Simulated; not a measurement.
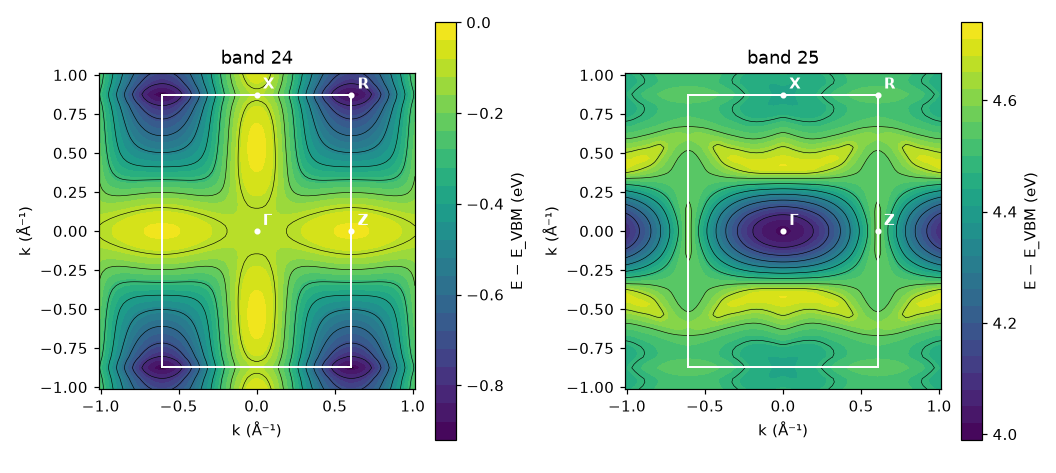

Two bands of ZrO₂ (P4_2/nmc) over the plane through Γ, Z and R: the highest mostly filled and the lowest mostly empty one.

Level of theory: DFT PBE, scalar-relativistic, plane waves, PAW; levels and slopes on a dense k mesh at the converged density. No spin polarisation. k mesh for the levels: 26×26×20. Cell and positions as given, without relaxation (residual pressure 5 GPa).

Q: Give both levels and their distance at the named points.

A:
| point | lower band (eV) | upper band (eV) | distance (eV) |
| --- | --- | --- | --- |
| Γ | −0.12 | 4.01 | 4.13 |
| Z | −0.03 | 4.58 | 4.61 |
| R | −0.91 | 4.55 | 5.46 |
| X | −0.12 | 4.43 | 4.55 |

Q: Where are the band edges of the whole zone?

A: The valence band has four equivalent maxima on the M–Γ line, nearly flat in one direction, with masses 0.69 and 2.46 mₑ across; the conduction band has one minimum at Γ, principal masses 0.60, 0.60 and 2.17 mₑ. The gap is indirect, 4.01 eV at this level of theory (semilocal functionals give gaps that are too small, and can reorder valleys that lie close). Another valley lies within 0.05 eV of an edge.

Spin-orbit coupling, left out here, can change the gap, its kind, the place of the band edges and the masses, since the compound holds Zr.

The run behind this (6 atoms in its input) took 29 s of wall time on 2 threads of Intel Xeon 6975P-C (Granite Rapids), with a peak memory of 1.2 GiB. The command was `dft run input.yaml --threads 2 --pin off --max-ram 5120MiB --backend cpu --events-out ev --progress --plain --runs-dir out`. The host was shared, and the program was a development build.
